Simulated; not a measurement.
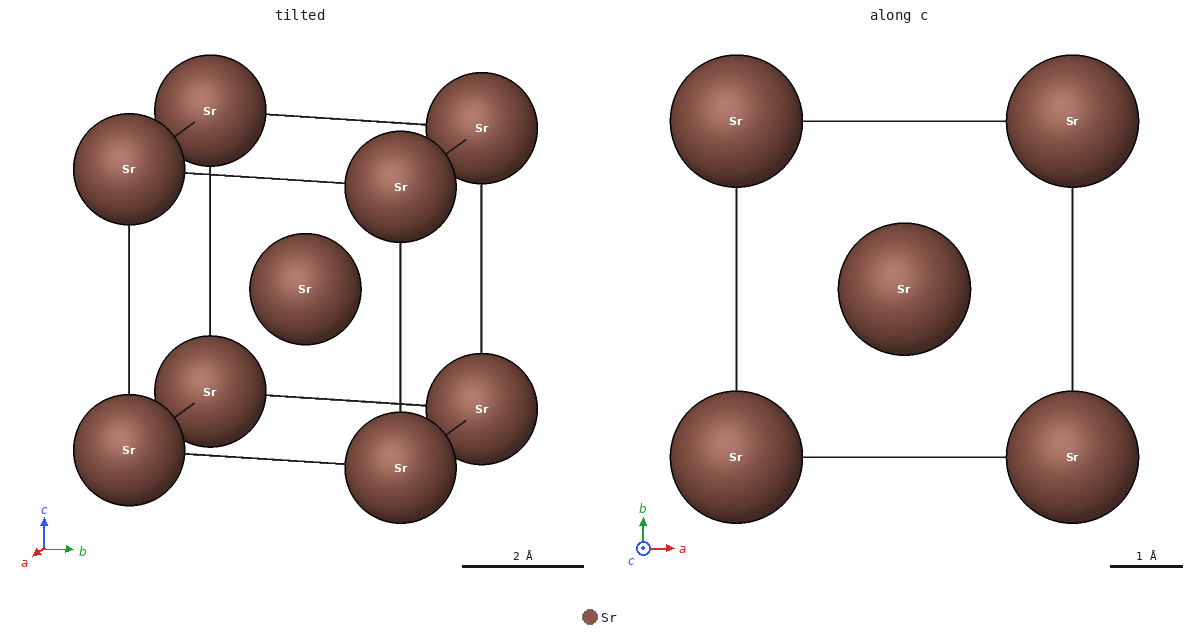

Spheres-only representation of a periodic structure, projected slightly off an axis and along the c axis. The edges of the drawn cell (a repeat of the simulation cell) are marked.

Sr, a = 4.70 Å, b = 4.70 Å, c = 4.78 Å, α = 90.00°, β = 90.00°, γ = 90.00°.

Computational set-up: unnamed code, DFT PBEsol, scalar-relativistic, plane waves, PAW, wavefunction cutoff 420 eV, k-points about 0.13 Å⁻¹ apart, Gaussian smearing of 0.15 eV, no spin polarisation.

**What does the calculation say: metal or gapped?**

No gap: in this calculation bands cross the Fermi level.

**What is the computed pressure?**

The computed pressure is -0.4 GPa (stretched: it would shrink).

Origin of the cell: a measured structure from the Crystallography Open Database. The cell was then strained or its atoms displaced on purpose. It was run through an electronic-structure code as a DFT input.

Cost: the PBEsol single point behind this took 9.1 s of wall time on one thread of Arm Neoverse V1, with a peak memory of 0.38 GiB. The host was shared, and the program was a development build.
